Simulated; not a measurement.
System: AlCu₃, space group Pm-3m (No. 221).

Starting cell:
```cif
data_structure
_symmetry_space_group_name_H-M 'P 1'
_symmetry_Int_Tables_number 1
_cell_length_a 3.6418
_cell_length_b 3.6418
_cell_length_c 3.6418
_cell_angle_alpha 90.000
_cell_angle_beta 90.000
_cell_angle_gamma 90.000
_cell_volume 48.30
loop_
_atom_site_label
_atom_site_type_symbol
_atom_site_fract_x
_atom_site_fract_y
_atom_site_fract_z
_atom_site_occupancy
Al1 Al 0.00000 0.00000 0.00000 1
Cu1 Cu 0.50000 0.50000 0.00000 1
Cu2 Cu 0.50000 0.00000 0.50000 1
Cu3 Cu 0.00000 0.50000 0.50000 1
```

Calculation: volume, enthalpy and cell of a crystal along a series of hydrostatic pressures at zero temperature, keeping its symmetry; changes are against the given cell; the k mesh follows the cell and the gap; plane waves with PAW datasets, Γ-centred k mesh; energies extrapolated to zero smearing. Level: r2SCAN, no spin polarisation.

- wave cutoff: 500 eV
- occupations: Gaussian
- k mesh at zero pressure: 12×12×12
- smearing width at zero pressure: 0.1 eV

The change of b equals the change of a; the change of c equals the change of a.

What does the calculation give for the volume change, change of a and enthalpy change against applied pressure? The applied pressure takes the values −3, 0, 3, 8, 15, 30, 60 GPa.

The volume change falls from 2.11 % at applied pressure −3 GPa to −20.66 % at 60 GPa. The change of a falls from 0.70 % at applied pressure −3 GPa to −7.43 % at 60 GPa. The enthalpy change rises from −0.23 eV/atom at applied pressure −3 GPa to 3.96 eV/atom at 60 GPa. The solid is metallic at every point.

```tsv
applied pressure (GPa)	volume change (%)	change of a (%)	enthalpy change (eV/atom)
-3	2.11	0.70	-0.23
0	0.00	0.00	0.00
3	-1.89	-0.63	0.22
8	-4.62	-1.56	0.59
15	-7.85	-2.69	1.08
30	-13.25	-4.63	2.09
60	-20.66	-7.43	3.96
```

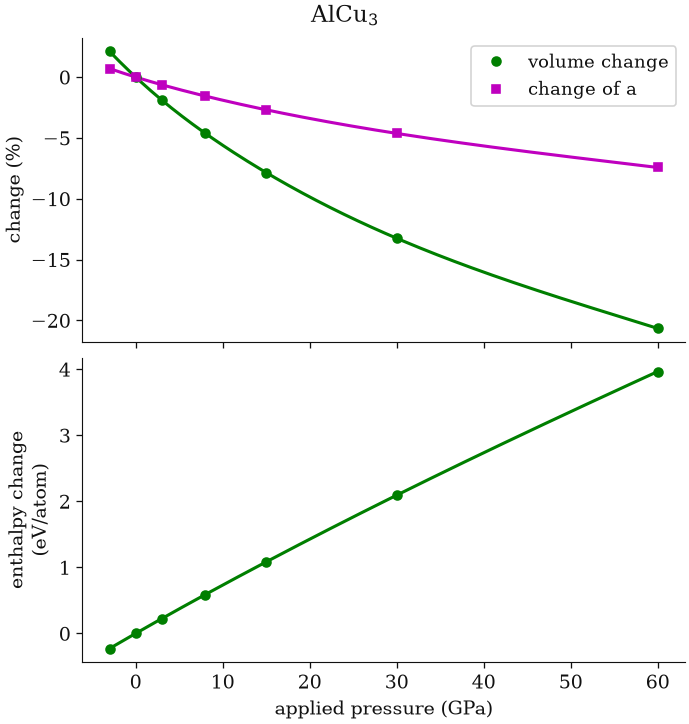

Keep in mind: far from the equilibrium volume.

Run times: 7 timed runs behind this (inputs of 4 atoms) took 69 to 90 s of wall time each (median 81 s), on one thread of Arm Neoverse V1. For example: r2SCAN cell relaxation, 90 s. Launch command: `dft run input.yaml --threads 1 --pin off --max-ram 2560MiB --backend cpu --events-out ev --progress --plain --runs-dir out`. The hosts were shared, and the program was a development build.
